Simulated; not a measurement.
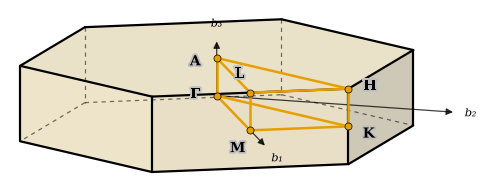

For WSe2, the end point of a relaxation with DFT PBE+D3(BJ), scalar-relativistic, plane waves, PAW: the figure shows the first Brillouin zone with its special points and a band path. All values are computed from the atomic coordinates in the standard setting (tolerance 0.002 Å).

Labels and path follow the convention of Hinuma et al. (2017), as computed by seekpath; the arrows show the directions of the reciprocal primitive vectors b₁, b₂, b₃.

**Which Bravais lattice has this zone?**

A primitive hexagonal lattice (hP; extended symbol hP2). The zone is a hexagonal prism in its combinatorial type: 8 faces (6 with 4 edges, 2 with 6 edges), 18 edges, 12 vertices.

**In which order does the conventional band path visit the special points?**

Γ–M–K–Γ–A–L–H–A | L–M | H–K

Timing: a run of the PBE+D3(BJ) cell relaxation behind this (6 atoms in its input) took 8.3 min (wall time) on one thread of Arm Neoverse V2. The host was shared, and the program was a development build.
